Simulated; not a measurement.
**How LuTe converges under other mixers and occupations**

Aim: run LuTe with the default SCF settings, then change one group of settings at a time and see what moves: the number of iterations, the state or the numbers. We look at LuTe: the deposited crystal structure (space group Fm-3m), with 2 atoms per cell. Source: COD entry 1538178, which need not be the ambient phase.

Method: DFT PBEsol, PAW, plane waves, scalar-relativistic.

6 further runs of the same task are left out: 1 for a known fault of the program, 2 that didn't finish, 3 set aside as unsound or not needed.

### Step 1. Starting point

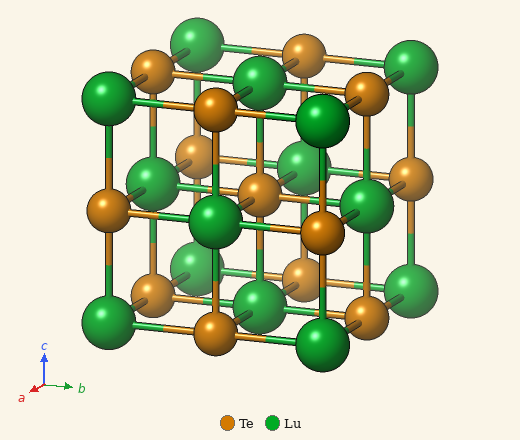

Start, viewed slightly off an axis; tellurium orange, lutetium green. Atoms on the faces are drawn again on the opposite ones. The cell drawn here is the conventional one.

Coordinates:

```xyz
2
Lattice="0.0000 2.9805 2.9805 2.9805 0.0000 2.9805 2.9805 2.9805 0.0000" Properties=species:S:1:pos:R:3 pbc="T T T"
Te    2.9805    2.9805    2.9805
Lu    0.0000    0.0000    0.0000
```

Labels such as Lu2 number the atoms in the order of the input file.

After the default run come: Broyden, β 0.3, preconditioner Kerker; Broyden, β 0.3, preconditioner LDOS; cutoff 120 eV; Anderson, β 0.8, backtracking line search; Anderson, β 0.02, history 12, no preconditioner.

The search for lower states is off throughout, and inputs that name a mixer don't switch to direct minimisation unless they say so. Spin polarisation is off.

### Step 2. Default SCF settings

The input, input.yaml:

```yaml
crystal:
  lattice:
    - [0.0, 2.9805, 2.9805]
    - [2.9805, 0.0, 2.9805]
    - [2.9805, 2.9805, 0.0]
  atoms:
    - { symbol: Te, position: [0.5, 0.5, 0.5] }
    - { symbol: Lu, position: [0.0, 0.0, 0.0] }
hamiltonian:
  xc: pbesol
  pseudopotentials: { kind: paw }
basis:
  ecutwfc: 420
kpoints:
  mp_grid: { grid: [6, 6, 6] }
scf:
  occupations: { method: fermi_dirac, width: 0.05 }
  lower_state_search: "off"
output:
  forces: true
  stress: true
  write_density: true
  write_potential: true
  elf: true
  volumetric_format: npy
```

The run is started by

```
$ dft run input.yaml --threads 2 --pin off --max-ram 5120MiB --backend cpu --events-out ev --progress --plain --runs-dir out
```

What it wrote, shortened:

```text
[...]
Pseudopotentials: kind: paw
Pseudopotential: Te, paw, valence charge 16, recommended cutoff 420 eV (normal), Te.paw
Pseudopotential: Lu, paw, valence charge 25, recommended cutoff 420 eV (normal), Lu.paw
Functional definition: PBEsol
[...]
Crystal: 2 atoms, lattice volume = 52.954 Å³
Basis set: ecut = 420 eV, 1037 PW (Γ), exchange–correlation on 60×60×60 points (8 copies of the dense FFT grid, shifted against one another)
Bands: 25, of which v1, the nominal top of the filled ones, is band 21 counted from 1 (20 counted from 0)
Symmetry: 48 space group operations
Space group: Fm-3m (ITA 225), of the structure as read, at distance tolerance 3.8e-5 Å
k-points: 16 of 216
[...]
SCF iter   1: F=—  HF=-21515.216220 eV  |F-HF|=—  |Δ(HF+E_count)|=         —  Δρ=2.47e-3  dr2=4.07e-3  ethr=1.77e-3  ⟨swp⟩=6.2  Hψ=1908  notcnv=0
[...]
SCF iter   8: F=-21515.210328 eV  HF=-21515.210328 eV  |F-HF|=7.59e-9  |Δ(HF+E_count)|=   6.23e-7  Δρ=5.39e-6  dr2=1.14e-8  ethr=2.44e-10  ⟨swp⟩=13.9  Hψ=4722  notcnv=0
[...]
SCF converged after 8 iterations
Free energy (F): -21515.210328 eV
[...]
E sigma→0 (E₀):  -21515.204281 eV
Entropy (-TS):   -0.012094 eV (-6.047 meV/atom)
Fermi energy:    14.919362 eV
[...]
--- Forces (eV/Å), atoms counted from 1 ---
  atom   1  Te     0.00000000    -0.00000000     0.00000000
  atom   2  Lu    -0.00000000    -0.00000000     0.00000000
[...]
--- Stress (GPa, compression-positive) ---
       -0.269045       0.000000       0.000000
        0.000000      -0.269045       0.000000
        0.000000       0.000000      -0.269045
  P = ⅓ Tr σ = -0.2690 GPa (-2.690 kbar)
--- Band table (eV; the first three rows and the last of 16) ---
  k-point 0: bands = ["-42.5499", "-23.1201", "-23.1201", "-23.0891", "-23.0891", "-23.0891", "-13.2431", "-13.2431", "-13.2431", "1.0425", "8.5974", "8.5974", "8.5974", "8.6679", "8.6891", "8.6891", "8.6891", "12.7743", "12.7743", "12.7743", "14.6598", "14.6598", "14.6598", "15.3938", "15.3938"]
[...]
```

It took 1.1 s on 2 threads of Arm Neoverse V2, shared host; peak memory 0.33 GiB.

The reference: 8 iterations with the default settings (MSR1 mixing, preconditioner Kerker); with no gap on the k-mesh.

Axes a, b and c in the maps are those of this run's conventional cell (a, b, c = 5.961, 5.961, 5.961 Å).

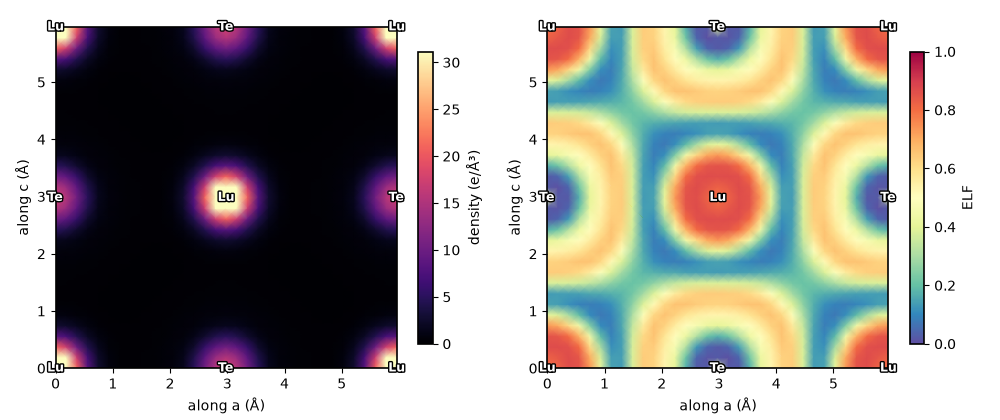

Density (left) and ELF (right) in a lattice plane of the grid's cell (edges 5.96 and 5.96 Å, at 0.000 of the third edge), which holds Te and Lu. Only atoms in the plane are labelled; the density scale stops at 31.15 e/Å³. Both are smooth fields of the valence electrons: close to the nuclei they are not physical.

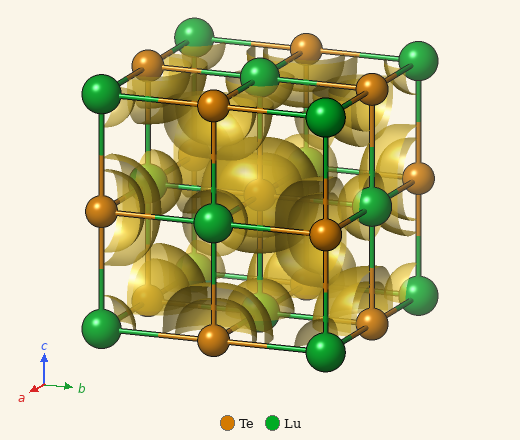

Surface of ELF = 0.58, drawn in one cell.

The highest ELF values outside the cores: 0.66 beside Te, off the lines to its neighbours, 1.3 Å from Te; 0.64 on the Te–Lu line, 1.3 Å from Te.

### Step 3. Broyden, β 0.3, preconditioner Kerker

input.yaml: that of step 2 with these lines changed.

```diff
@@ -18,2 +18,5 @@
   lower_state_search: "off"
+  algorithm: density_mixing
+  max_iter: 60
+  mixing: { algorithm: broyden, beta: 0.3, preconditioner: kerker }
 output:
@@ -21,5 +24 @@
   stress: true
-  write_density: true
-  write_potential: true
-  elf: true
-  volumetric_format: npy
```

The run is started by

```
$ dft run input.yaml --threads 2 --pin off --max-ram 5120MiB --backend cpu --events-out ev --progress --plain --runs-dir out
```

What it wrote, shortened:

```text
[... 23 lines as in an earlier run ...]
SCF iter   1: F=—  HF=-21515.216220 eV  |F-HF|=—  |Δ(HF+E_count)|=         —  Δρ=2.47e-3  dr2=4.07e-3  ethr=1.77e-3  ⟨swp⟩=6.2  Hψ=1909  notcnv=0
[...]
SCF iter  12: F=-21515.210328 eV  HF=-21515.210328 eV  |F-HF|=1.61e-9  |Δ(HF+E_count)|=   7.06e-8  Δρ=1.98e-6  dr2=8.49e-10  ethr=2.44e-10  ⟨swp⟩=3.9  Hψ=2048  notcnv=0
[...]
SCF converged after 12 iterations
Stability not checked: this state was not tested for a lower state beside it, because the mixer in use, unlike msr1, does not test its closes by its own steps (another_mixer; see scf.mixing.algorithm and scf.lower_state_search)
Free energy (F): -21515.210328 eV
[...]
E sigma→0 (E₀):  -21515.204281 eV
Entropy (-TS):   -0.012094 eV (-6.047 meV/atom)
Fermi energy:    14.919331 eV
[... 25 lines left out: energy terms, forces, stress ...]
```

Wall time 1.1 s (2 threads of Arm Neoverse V2, shared host); peak memory 0.32 GiB.

12 iterations against 8; the same free energy.

### Step 4. Broyden, β 0.3, preconditioner LDOS

input.yaml: that of step 3 with these lines changed.

```diff
@@ -20,3 +20,3 @@
   max_iter: 60
-  mixing: { algorithm: broyden, beta: 0.3, preconditioner: kerker }
+  mixing: { algorithm: broyden, beta: 0.3, preconditioner: ldos }
 output:
```

The run is started by

```
$ dft run input.yaml --threads 2 --pin off --max-ram 5120MiB --backend cpu --events-out ev --progress --plain --runs-dir out
```

What it wrote, shortened:

```text
[... 23 lines as in an earlier run ...]
SCF iter   1: F=—  HF=-21515.216220 eV  |F-HF|=—  |Δ(HF+E_count)|=         —  Δρ=2.47e-3  dr2=4.07e-3  ethr=1.77e-3  ⟨swp⟩=6.2  Hψ=1909  notcnv=0
[...]
SCF iter   9: F=-21515.210328 eV  HF=-21515.210328 eV  |F-HF|=2.89e-9  |Δ(HF+E_count)|=   1.69e-7  Δρ=5.46e-6  dr2=6.34e-9  ethr=2.44e-10  ⟨swp⟩=6.7  Hψ=2172  notcnv=0
[...]
SCF converged after 9 iterations
[... 1 line as in an earlier run ...]
Free energy (F): -21515.210328 eV
[...]
E sigma→0 (E₀):  -21515.204281 eV
Entropy (-TS):   -0.012094 eV (-6.047 meV/atom)
Fermi energy:    14.919330 eV
[... 25 lines left out: energy terms, forces, stress ...]
```

It took 0.95 s on 2 threads of Arm Neoverse V2, shared host; peak memory 0.32 GiB.

Compared with step 2: the same free energy; 9 iterations in place of 8.

### Step 5. Cutoff 120 eV

input.yaml: that of step 4 with these lines changed.

```diff
@@ -12,3 +12,3 @@
 basis:
-  ecutwfc: 420
+  ecutwfc: 120
 kpoints:
@@ -18,5 +18,3 @@
   lower_state_search: "off"
-  algorithm: density_mixing
   max_iter: 60
-  mixing: { algorithm: broyden, beta: 0.3, preconditioner: ldos }
 output:
```

The run is started by

```
$ dft run input.yaml --threads 2 --pin off --max-ram 5120MiB --backend cpu --events-out ev --progress --plain --runs-dir out
```

What it wrote, shortened:

```text
Warning: basis.ecutwfc = 120 eV is below the records' recommended 420 eV, and the density's cutoff is lower with it unless basis.ecutrho_ratio is high enough to keep the records' density cutoff: compare with a run at a higher cutoff
[... 8 lines as in an earlier run ...]
Basis set: ecut = 120 eV, 169 PW (Γ), exchange–correlation on 32×32×32 points (8 copies of the dense FFT grid, shifted against one another)
[... 14 lines as in an earlier run ...]
SCF iter   1: F=—  HF=-21327.084654 eV  |F-HF|=—  |Δ(HF+E_count)|=         —  Δρ=5.19e-1  dr2=8.98e1  ethr=1.77e-3  ⟨swp⟩=5.2  Hψ=3128  notcnv=0
[...]
SCF iter   8: F=-21234.565262 eV  HF=-21234.565262 eV  |F-HF|=5.80e-9  |Δ(HF+E_count)|=   1.26e-6  Δρ=5.93e-6  dr2=1.11e-8  ethr=2.44e-10  ⟨swp⟩=2.1  Hψ=1629  notcnv=0
[...]
SCF converged after 8 iterations
Free energy (F): -21234.565262 eV
[...]
E sigma→0 (E₀):  -21234.558094 eV
Entropy (-TS):   -0.014336 eV (-7.168 meV/atom)
Fermi energy:    14.242075 eV
[...]
--- Forces (eV/Å), atoms counted from 1 ---
  atom   1  Te     0.00000000    -0.00000000     0.00000000
  atom   2  Lu    -0.00000000     0.00000000    -0.00000000
[...]
--- Stress (GPa, compression-positive) ---
     -115.601142       0.000000      -0.000000
        0.000000    -115.601142       0.000000
       -0.000000      -0.000000    -115.601142
  P = ⅓ Tr σ = -115.6011 GPa (-1156.011 kbar)
```

Run time: 0.52 s. Hardware: 2 threads of Arm Neoverse V2, shared host; peak memory 0.27 GiB.

The count stays at 8. Against the default run: free energy shifted by +140323 meV/atom, so these numbers say nothing of the material, pressure -115.6 GPa against -0.3.

This setting is poor on purpose, so its numbers aren't to be taken as properties of the material.

### Step 6. Anderson, β 0.8, backtracking line search

input.yaml: that of step 5 with these lines changed.

```diff
@@ -12,3 +12,3 @@
 basis:
-  ecutwfc: 120
+  ecutwfc: 420
 kpoints:
@@ -18,3 +18,5 @@
   lower_state_search: "off"
+  algorithm: density_mixing
   max_iter: 60
+  mixing: { algorithm: anderson, beta: 0.8, globalisation: backtrack }
 output:
```

The run is started by

```
$ dft run input.yaml --threads 2 --pin off --max-ram 5120MiB --backend cpu --events-out ev --progress --plain --runs-dir out
```

What it wrote, shortened:

```text
[... 23 lines as in an earlier run ...]
[...]
SCF iter   1: F=—  HF=-21515.211647 eV  |F-HF|=—  |Δ(HF+E_count)|=         —  Δρ=2.39e-3  dr2=4.07e-3  ethr=3.06e-6  ⟨swp⟩=3.1  Hψ=3119  notcnv=0
[...]
SCF iter   9: F=-21515.210328 eV  HF=-21515.210329 eV  |F-HF|=8.00e-8  |Δ(HF+E_count)|=   2.57e-7  Δρ=6.38e-6  dr2=1.58e-8  ethr=7.32e-11  ⟨swp⟩=6.3  Hψ=2047  notcnv=0
[...]
SCF converged after 9 iterations
[... 1 line as in an earlier run ...]
Free energy (F): -21515.210328 eV
[...]
E sigma→0 (E₀):  -21515.204281 eV
Entropy (-TS):   -0.012095 eV (-6.047 meV/atom)
Fermi energy:    14.919311 eV
[... 25 lines left out: energy terms, forces, stress ...]
```

Run time: 1 s. Hardware: 2 threads of Arm Neoverse V2, shared host; peak memory 0.32 GiB.

9 iterations against 8; the same free energy.

### Step 7. Anderson, β 0.02, history 12, no preconditioner

input.yaml: that of step 6 with these lines changed.

```diff
@@ -20,3 +20,3 @@
   max_iter: 60
-  mixing: { algorithm: anderson, beta: 0.8, globalisation: backtrack }
+  mixing: { algorithm: anderson, ndim: 12, beta: 0.02, preconditioner: none }
 output:
```

The run is started by

```
$ dft run input.yaml --threads 2 --pin off --max-ram 5120MiB --backend cpu --events-out ev --progress --plain --runs-dir out
```

What it wrote, shortened:

```text
[... 23 lines as in an earlier run ...]
SCF iter   1: F=—  HF=-21515.216220 eV  |F-HF|=—  |Δ(HF+E_count)|=         —  Δρ=2.47e-3  dr2=4.07e-3  ethr=1.77e-3  ⟨swp⟩=6.2  Hψ=1908  notcnv=0
[...]
SCF iter  15: F=-21515.210328 eV  HF=-21515.210328 eV  |F-HF|=2.39e-9  |Δ(HF+E_count)|=   1.01e-7  Δρ=2.19e-6  dr2=1.35e-9  ethr=2.44e-10  ⟨swp⟩=6.2  Hψ=2045  notcnv=0
[...]
SCF converged after 15 iterations
[... 1 line as in an earlier run ...]
Free energy (F): -21515.210328 eV
[...]
E sigma→0 (E₀):  -21515.204281 eV
Entropy (-TS):   -0.012094 eV (-6.047 meV/atom)
Fermi energy:    14.919336 eV
[... 25 lines left out: energy terms, forces, stress ...]
```

It took 1.1 s on 2 threads of Arm Neoverse V2, shared host; peak memory 0.32 GiB.

Compared with step 2: the same free energy; 15 iterations in place of 8.

### Step 8. Comparison

| step | settings | iterations | time | against the default run |
| --- | --- | --- | --- | --- |
| 2 | default SCF settings | 8 | 1.1 s | reference |
| 3 | Broyden, β 0.3, preconditioner Kerker | 12 | 1.1 s | the same free energy |
| 4 | Broyden, β 0.3, preconditioner LDOS | 9 | 0.95 s | the same free energy |
| 5 | cutoff 120 eV | 8 | 0.52 s | free energy shifted by +140323 meV/atom, so these numbers say nothing of the material, pressure -115.6 GPa against -0.3 |
| 6 | Anderson, β 0.8, backtracking line search | 9 | 1 s | the same free energy |
| 7 | Anderson, β 0.02, history 12, no preconditioner | 15 | 1.1 s | the same free energy |

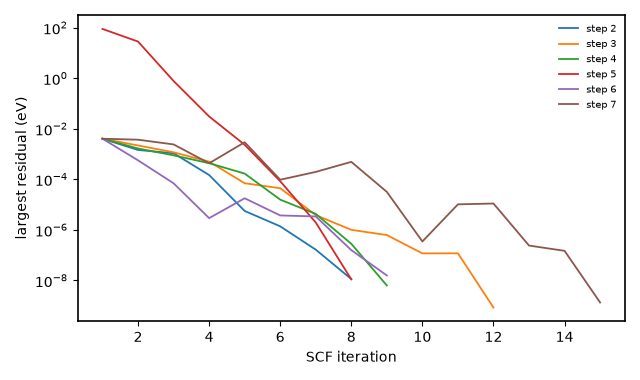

Residual along the iterations.

### Step 9. Summary of results

| quantity | value |
| --- | --- |
| default run | 8 iterations, with no gap on the k-mesh |
| fewest iterations to that state among the runs shown | 8 (default SCF settings) |
| most iterations to it | 15 (Anderson, β 0.02, history 12, no preconditioner) |
| runs that end in another state, among changes of path alone | 0 |
| largest shift of the free energy by occupations, cutoff, mesh or field | +140323 meV/atom (cutoff 120 eV) |

In words: The default and the runs that change only the path, 5 in all, end in one state, in 8 to 15 iterations. Occupations, cutoff, mesh and fields change the problem that is solved, not just the path; the largest shift here is that of “cutoff 120 eV”. Other settings tried on this cell gave no result: 0 bands beyond the filled ones (input refused); linear mixing, β 0.7, no preconditioner (not converged after 60 iterations, cycles); fixed occupations (input refused). Counts include iterations that the program adds to test a close, so a difference of one or two ranks nothing. The starting density is a sum of atomic densities corrected by a trained network, so it is already close to self-consistency.
